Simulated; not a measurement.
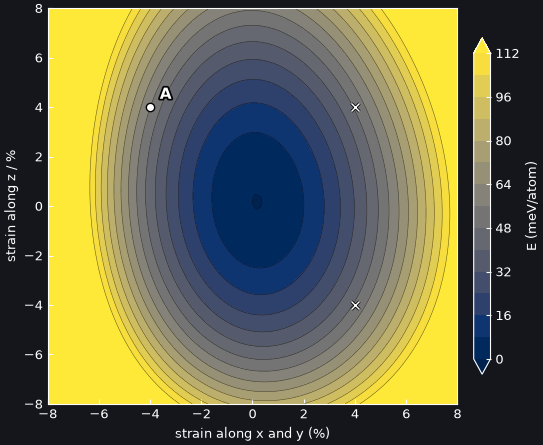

HC (P-3m1, No. 164; 4 atoms in the cell). 
- The cell is strained homogeneously, by one strain along x and y and another along z, with fractional coordinates fixed (x along [1 0 0], z along [0 0 1] of the conventional cell).
- Coordinates scanned: (1) strain along x and y; (2) strain along z.
- Grid: 5 × 5 points. At 2 points there is no value.
- All energies are given in meV/atom relative to the lowest grid point.
- The reference cell is the one listed in the database, not relaxed at this level.
- Method: DFT PBE+D3(BJ), scalar-relativistic, plane waves, PAW. Settings: cutoff 420 eV, k-mesh 12×12×6 in the order of the run's cell vectors, gaussian smearing 0.05 eV, no spin polarisation.

In the figure: filled contours, crosses at grid points without a value, one colour for all values above the top of the scale, the point A. Between grid points the surface is interpolated.

### Is A at rest? If not, where is it pushed?

A, at strain along x and y = −4 %, strain along z = 4 %, is not a stationary point. The computed force is 22 meV/atom for each 1 % towards larger values of strain along x and y and 6.8 meV/atom for each 1 % towards smaller values of strain along z.
